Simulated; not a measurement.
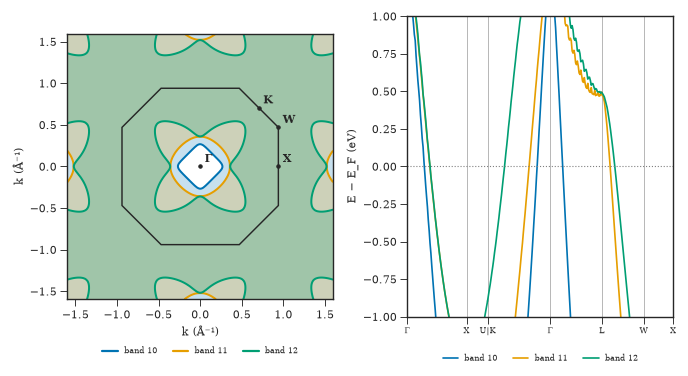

Li3Pb in space group Fm-3m: cut through the Fermi surface in the plane through Γ, X and W, filled states shaded, and the bands that cross the Fermi level.

These are results of an electronic-structure code, DFT PBE, scalar-relativistic, plane waves, PAW; levels and slopes on a dense k mesh at the converged density, not measurements. No spin polarisation. The levels come from a k mesh of 30×30×30 points. Unrelaxed database geometry.

For each band, read its level at the labelled points (eV from the Fermi level).

| band | Γ | X | L |
| --- | --- | --- | --- |
| band 10 | above | below | below |
| band 11 | above | below | +0.49 |
| band 12 | above | below | +0.49 |

Negative values are filled states; "above" and "below" lie outside the plotted window.

Spin-orbit coupling is left out; with Pb it can split, shift or remove sheets.

Timing: the run behind this (4 atoms in its input) took 21 s of wall time on one thread of Intel Xeon 6975P-C (Granite Rapids), with a peak memory of 0.74 GiB. The host was shared with other jobs. The program was a development build.
